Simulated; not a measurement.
## A point defect in ZrO2: an electron-density study

Supercell: a = 8.90 Å, b = 8.90 Å, c = 8.90 Å, α = 107.50°, β = 110.54°, γ = 110.40°.

The calculation used an electronic-structure code, DFT PBE, scalar-relativistic, plane waves, PAW.

Core electrons are frozen (PAW), so the maps are meaningful between the atoms, not at the nuclei.

### 1. The defect

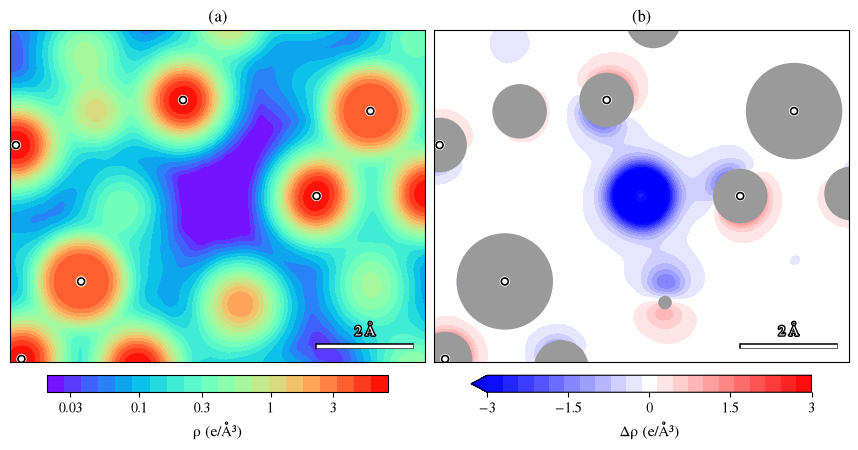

A point defect in ZrO2, in a 48-site supercell (relaxed): (a) valence pseudo-density and (b) its difference from the perfect crystal, on a plane through the defect site (centre) and two of its neighbours; periodic copies of the defect may show near the edges. Circles mark nuclei; grey discs cover the cores in (b).

Host space group Pca2_1; k mesh 2×2×2, Gaussian smearing of 0.05 eV; spin-polarised. Periodic copies of the defect are only 8.9 Å apart, so its states may overlap. The defect started at one place with small seeded moments; other sites and spin states weren't tried.

Q: Which defect is it: an oxygen vacancy, interstitial H or a zirconium vacancy?

A: A zirconium vacancy: the site holds no atom, and the density that its bonds or shells gave is missing. Counted by group (filled d shells left out), the cell holds 4 valence electrons fewer than the perfect one.

### 2. Spin

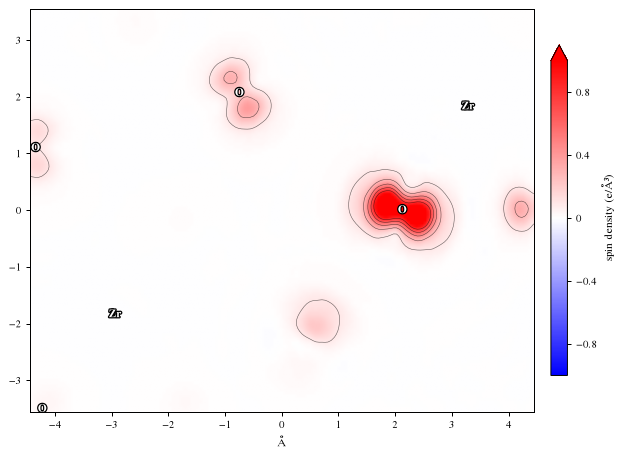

A zirconium vacancy in ZrO2 (48-site supercell, relaxed). Spin density (up less down): a map on a plane through the defect site (centre) and two of its neighbours; periodic copies of the defect may show near the edges.

Q: How large is the moment, and where does it sit?

A: The supercell carries 4.0 μB.
- The unpaired spin is partly localised: about 40 % of it stands above the even share that like atoms far from the site hold, and about 45 % lies on the six atoms within 2.5 Å of the site, out of 47. The largest shares are on one O atom 2.1 Å from the site (20 %), one O atom 2.4 Å from the site (15 %), one O atom 2.8 Å from the site (10 %) and one O atom 4.8 Å from the site (10 %).
- Shares are sums over atomic cells sized by the Bader volumes.

### 3. Changing the charge

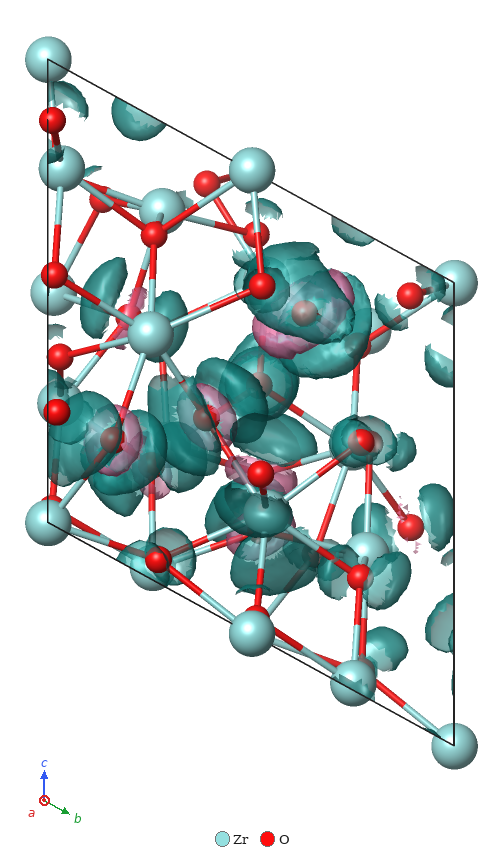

*A zirconium vacancy in ZrO2 (48-site supercell, charge −2 at the neutral defect's positions). Change of density from the neutral defect, for each electron added, positive where density is gained: teal surfaces at +0.005 and pink ones at −0.005 1/Å³, in the supercell (defect at the centre) seen along the a axis (the regions close to the nuclei are left out). Cores are masked to 1.0 Å (Zr) and 0.6 Å (O).*

Host space group Pca2_1; k mesh 2×2×2, Gaussian smearing of 0.05 eV; spin-polarised; the charge is compensated by a uniform background, with no correction for the cell's size. Periodic copies of the defect are only 8.9 Å apart, so its states may overlap. The defect started at one place with small seeded moments; other sites and spin states weren't tried.

Q: Where does the charge come from or go?

A: The map is the change of the whole density, so it holds the host's screening as well as the carrier: about 15 % of it stands above the even share that like atoms far from the site hold, and about 25 % lies on the six atoms within 2.5 Å of the site, out of 47. The largest shares are on one O atom 2.1 Å from the site (10 %) and one O atom 2.4 Å from the site (under 10 %).
- Shares are sums over atomic cells sized by the Bader volumes.
- The moment goes from 4.0 to 2.0 μB.
- The neutral cell has no gap at its Fermi level: its highest electrons sit in a partly filled band, so moments needn't be whole; PBE's narrow gaps, its spreading of carriers and the small cell can add to this.

Timing: 4 timed runs behind this (inputs of 47 to 48 atoms) took 3.7 s to 2.8 min of wall time each, on 4 threads of AMD EPYC 9R45 (Zen 5). Launch command: `dft run input.yaml --threads 4 --pin off --max-ram 10240MiB --backend cpu --events-out ev --progress --plain --runs-dir out`. The machines were shared with other jobs. The program was a development build.
